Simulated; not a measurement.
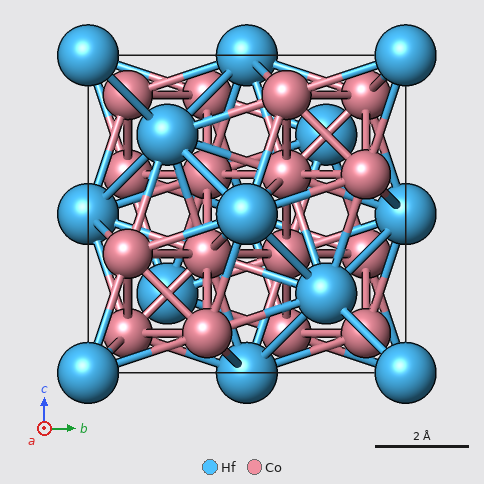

Ball-and-stick drawing of the structure, looking along the a axis. The frame is the conventional unit cell; atoms at its boundary are shown with their periodic copies.

The box has a = 6.88 Å, b = 6.88 Å, c = 6.88 Å, α = 90.00°, β = 90.00°, γ = 90.00°.

Bonding distances used: Co–Co up to 2.73 Å, Co–Hf up to 3.20 Å, Hf–Hf up to 3.27 Å (cut-off distances).

The composition is HfCo$_{2}$.

Q: What lattice type does the structure have?

A: Face-centred cubic.

Q: Which atoms are bonded to Co?

A: Each Co has six Hf and six Co (about 2.9 Å to Hf, 2.4 Å to Co).

Q: Does the bonding give isolated units, chains, sheets or a framework?

A: The bonds build a three-dimensional framework.

Provenance: a structure as deposited in the Crystallography Open Database. The structure drawn was relaxed with the program, DFT PBE, scalar-relativistic, plane waves, PAW.

The PBE cell relaxation behind this (6 atoms in its input) needed 91 s (wall time) on one thread of Intel Xeon 6975P-C (Granite Rapids), with a peak memory of 0.79 GiB. The host was shared, so the time is rough. The program was a development build.
